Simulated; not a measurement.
Consider Rb.

Input file:

```
crystal:
  lattice:
    - [3.6274908743, 0.0, 0.0]
    - [-1.8137454371, 3.1414992492, 0.0]
    - [0.0, 0.0, 11.9079804656]
  atoms:
    - { symbol: Rb, position: [0.0, 0.0, 0.0] }
    - { symbol: Rb, position: [0.3333333333, 0.6666666667, 0.75] }
    - { symbol: Rb, position: [0.0, 0.0, 0.5] }
    - { symbol: Rb, position: [0.6666666667, 0.3333333333, 0.25] }
basis:
  ecutwfc: 420
kpoints:
  mp_grid: { grid: [12, 12, 4] }
hamiltonian:
  xc: pbesol
scf:
  occupations: { method: gaussian, width: 0.1 }
output:
  forces: true
  stress: true
  eigenvalues: true
  write_density: true
  write_potential: true
  elf: true
  volumetric_format: npy
relax:
  adjacent_minimum: "off"
  f_tol: 0.008
  max_steps: 50
  cell: { stress_tol: 0.08, p_target: 20.0 }
```

Command:

```sh
dft run input.yaml --threads 1 --pin off --max-ram 2560MiB --backend cpu --events-out ev --progress --plain --runs-dir out
```

Below, planes, directions and counts refer to the conventional cell (a = 3.34 Å, b = 3.34 Å, c = 10.98 Å, α = 90.00°, β = 90.00°, γ = 120.00°).

The fields are those of the relaxed geometry.

Space group P6₃/mmc; a cell that goes back to a database of computed crystals (as listed there, or changed since), not necessarily the ambient phase; computed pressure about 20 GPa in this cell.

Level of theory: DFT PBEsol, scalar-relativistic, plane waves, PAW.

Predict the valence pseudo-density and electron localisation function between the atoms.

Rb–Rb (3.34 Å): ρ is about 0.09 e/Å³ halfway; the ELF is about 0.05 at the midpoint (no shared electron pair shows on this line).

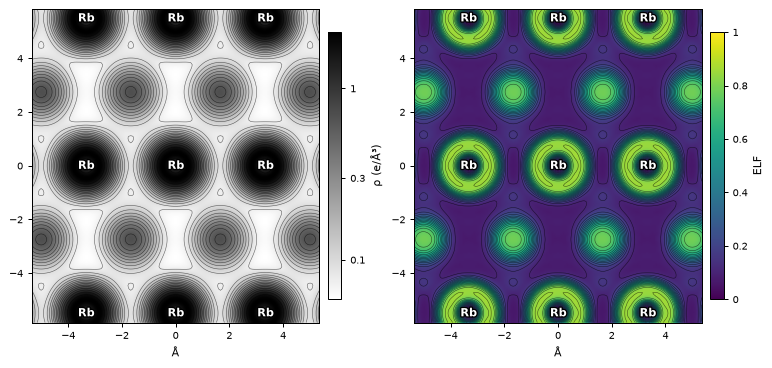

Computed valence pseudo-density and electron localisation function on the (100) plane of the conventional cell, in this order. 

The density is the valence pseudo-density of a PAW calculation; it isn't the true density close to the nuclei.

Timing: the run behind this (4 atoms in its input) took 21 s of wall time on one thread of Intel Xeon 6975P-C (Granite Rapids), with a peak memory of 0.47 GiB. The host was shared, so the time is rough. The program was a development build.
